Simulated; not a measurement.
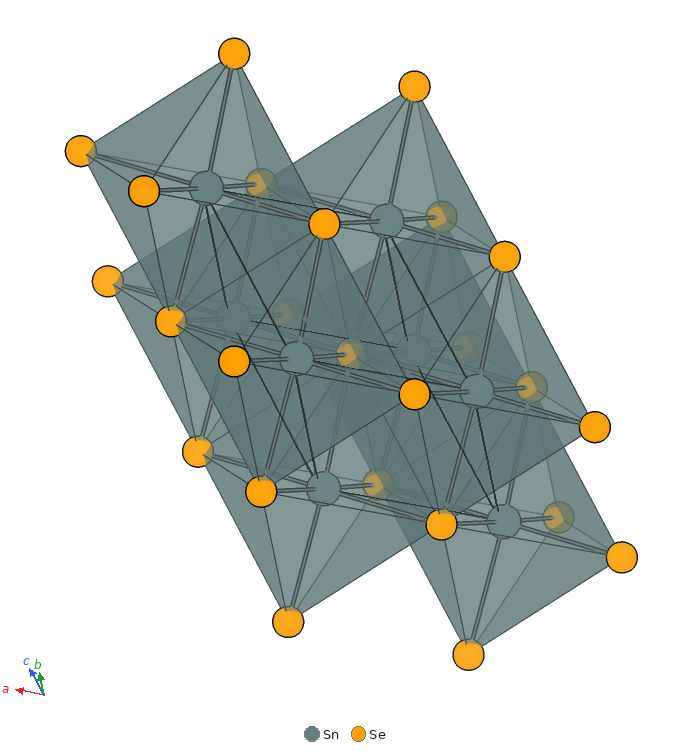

We look at a polyhedral model of the crystal from a general direction. Lines trace the edges of the simulation cell. A few atoms beyond the faces are included.

The run was set up as follows:
```yaml
crystal:
  lattice:
    - [0.0, 2.9466477701, 2.9466477701]
    - [2.9466477701, 0.0, 2.9466477701]
    - [2.9466477701, 2.9466477701, 0.0]
  atoms:
    - { symbol: Sn, position: [-0.0209973666, 0.0, 0.0] }
    - { symbol: Se, position: [0.5, 0.5, 0.5] }
basis:
  ecutwfc: 420
kpoints:
  mp_grid: { grid: [8, 8, 8] }
hamiltonian:
  xc: lda
scf:
  occupations: { method: gaussian, width: 0.05 }
output:
  forces: true
  stress: true
  eigenvalues: true
```

All computed values are from DFT LDA, scalar-relativistic, plane waves, PAW. Settings: a kinetic-energy cutoff of 420 eV, Brillouin-zone sampling on an 8×8×8 mesh, Gaussian smearing of 0.05 eV, no spin polarisation.

> What is the band gap, if any?

A semiconductor at this level, with a gap of 0.77 eV on the k-mesh (the true edges may lie between mesh points, so the gap can be somewhat smaller).

> What is the computed pressure?

The computed pressure is 0.1 GPa, close to zero.

It goes back to a structure as deposited in the Crystallography Open Database. The cell was then strained or its atoms displaced on purpose. It was run through an electronic-structure code as a DFT input.

Timing: the LDA single point behind this (2 atoms in its input) took 11 s of wall time on one thread (processor not recorded). The program was a development build.
